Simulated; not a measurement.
Here is a crystal structure:

```xyz
4
Lattice="4.5668 0.0000 0.0000 0.0000 4.5668 0.0000 0.0000 0.0000 7.5816" Properties=species:S:1:pos:R:3 pbc="T T T"
Cs    0.0000    0.0000    0.0000
Cl    2.2834    2.2834    0.0000
Cs    2.2834    2.2834    3.7908
Cl    0.0000    0.0000    3.7908
```

Q: Give a crystallographic description of this input.

A: The structure is one of CsCl. Space group I4/mmm (No. 139), lattice body-centred tetragonal. Counting shared atoms by their share gives 2 Cs, 2 Cl, or 4 atoms. Each Cs has six Cl in a distorted octahedral arrangement at 3.23 to 3.79 Å. Cl bonds to six Cs in a distorted octahedral arrangement at 3.23 to 3.79 Å. The bonds build a three-dimensional framework.

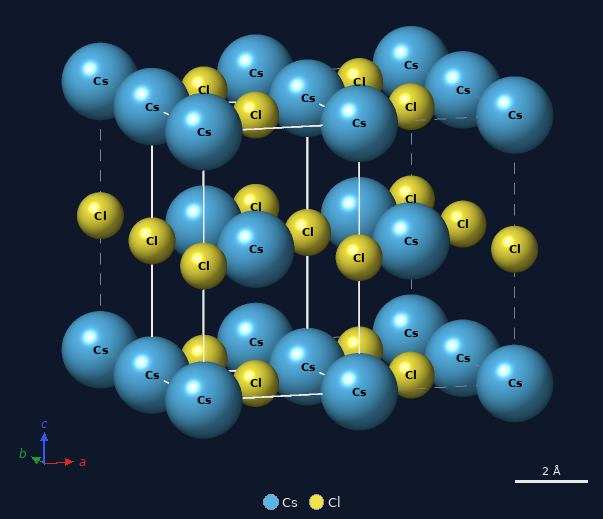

The crystal in a spheres-only representation, seen slightly off an axis. The picture spans 2×2×1 cells, one conventional unit cell being drawn with solid lines.

The model was built from a structure as deposited in the Crystallography Open Database. The cell was then strained or its atoms displaced on purpose. A calculation with the program used it as input.

Run time: the LDA single point behind this (2 atoms in its input) took 1.6 s of wall time on one thread (processor not recorded). The program was a development build.
